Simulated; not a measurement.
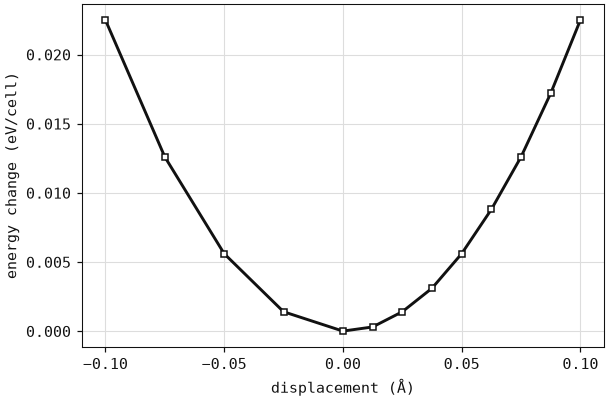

Plotted: energy change against displacement.

Computed with an electronic-structure code: all atoms of one element of a crystal moved along a line, all else fixed, by plane-wave density functional theory with PAW datasets, free energies less that of the undisturbed cell, pressure positive in compression; scalar-relativistic. Level: r2SCAN, no spin polarisation.

**For which of these solids was it computed?**
A. NiO₂, P6_3/mmc (No. 194), 11.4 Å³/atom, moved element Ni, direction [0.0, -0.86223, 0.50652]
B. MgO, Fm-3m (No. 225), 9.7 Å³/atom, moved element O, direction [0.70711, 0.70711, 0.0]
C. AlNi, Cmmm (No. 65), 11.7 Å³/atom, moved element Ni, direction [1.0, 0.0, 0.0]

B, MgO: energy change from 0.0000 eV/cell to 0.0225 eV/cell. The others give: AlNi, energy change from 0.0000 eV/cell to 0.0312 eV/cell; NiO₂, energy change from 0.00 eV/cell to 2.73 eV/cell.

For AlNi, limits of the calculation: no spin polarisation, a magnetic state may lie lower; reference crystal is not relaxed.

For MgO, limits of the calculation: reference crystal is not relaxed.

For NiO₂, limits of the calculation: run without spin, though Ni often carries a moment.

Timing: 20 of the runs behind this (r2SCAN single point; inputs of 2 to 6 atoms) needed 3.8 s to 3.5 min of wall time each (median 72 s), on one thread of Intel Xeon at 2.5 GHz (Skylake/Cascade Lake). The hosts were shared, so the times are rough. The program was a development build.
